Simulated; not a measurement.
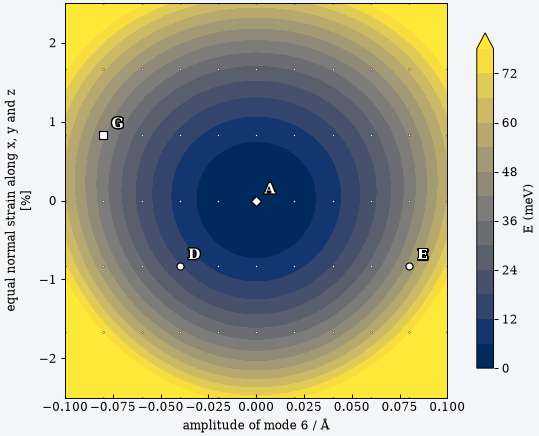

AlNi (Pm-3m, No. 221; 2 atoms in the cell). The energy is mapped over a normal mode and a strain (zone-centre modes of the 2-atom cell of this scan) (x, y and z along the cube axes). The first coordinate is: amplitude of mode 6 (289 cm⁻¹), largest displacement in the unstrained cell; the second: equal normal strain along x, y and z. Nothing is relaxed (the pattern is fixed in fractional coordinates). Grid: 11 × 7 points; 42 points were computed and 35 follow by symmetry. Points are written as (first, second). Energies: meV per cell, counted from the lowest grid point. The runs have no spin polarisation; a magnetic state may lie lower. Level of theory: DFT PBE, scalar-relativistic, plane waves, PAW. Settings: cutoff 520 eV, k-mesh 16×16×16, gaussian smearing 0.15 eV, no spin polarisation.

In the figure: filled contours, dots at the grid points, one colour for all values above the top of the scale, lettered points. Between grid points the surface is interpolated.

What kind of point is each of A, D, E, G: minimum, saddle, maximum or slope?

Answer. A: minimum; D: on a slope; E: on a slope; G: on a slope. (In these two coordinates alone; a stationary point may lie a little off the grid point.)

Rank the lettered points by energy, lowest first.

Answer. A (0 meV), D (18 meV), G (43 meV), E (50 meV).

PAW datasets: the set soft_1.

Run time: the run behind this (2 atoms in its input) needed 11 min of wall time on 2 threads of Arm Neoverse N1. The command was `dft run input.yaml --threads 2 --pin off --max-ram 4096MiB --backend cpu --events-out ev --progress --plain --runs-dir out`. The host was shared with other jobs. The program was a development build.
